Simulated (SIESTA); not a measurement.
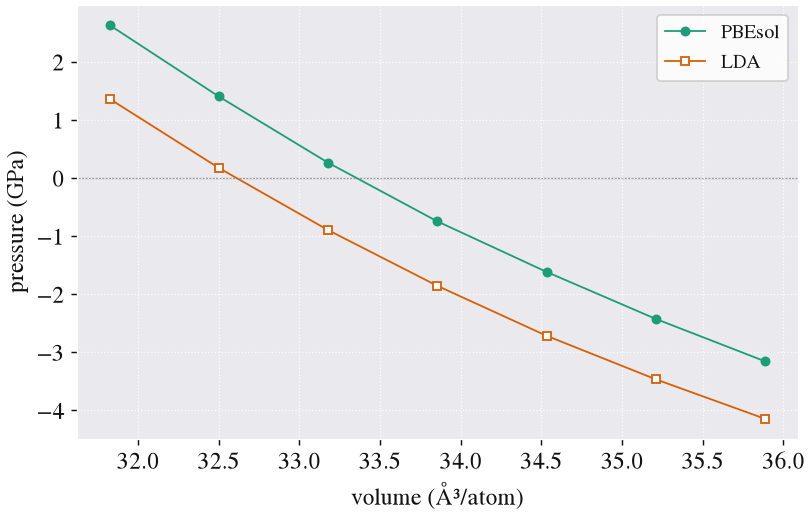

Method: DFT in numerical atomic orbitals with pseudopotentials, no spin polarisation; energies at scaled volumes of the given cell, shape and fractions fixed, counted from the fit's minimum, third-order Birch-Murnaghan fit (SIESTA 5.4.2). All runs: no spin polarisation.

- k mesh: 7×7×7
- occupations: Fermi–Dirac
- smearing width: 0.05 eV
- potentials: PseudoDojo 0.4 standard, converted to PSML, two zetas on semicore shells

**Figure.** Pressure against volume, with one curve for each functional, for BiTe (space group Fm-3m).

The fitted equilibrium volumes, smallest first, are LDA 32.596, PBEsol 33.281 Å³/atom. The fitted bulk moduli, smallest first, are PBEsol 52.2, LDA 53.5 GPa. For PBEsol, the pressure falls from 2.63 GPa at volume 31.82 Å³/atom to −3.16 GPa at 35.89 Å³/atom, and changes sign near 33.35 Å³/atom. For LDA, the pressure falls from 1.36 GPa at volume 31.82 Å³/atom to −4.15 GPa at 35.89 Å³/atom, and changes sign near 32.61 Å³/atom.

Note: mulliken charges of long orbitals; spin-orbit coupling left out, heavy elements.

Wall times with 2 atoms in the input: LDA single point (7 runs), 22 to 26 s each; PBEsol single point (7 runs), 25 to 28 s each; LDA equation of state, 2.8 min; PBEsol equation of state, 3.1 min. They ran on one thread of Arm Neoverse V1. This isn't a like-for-like benchmark. The hosts were shared, so the times are rough.
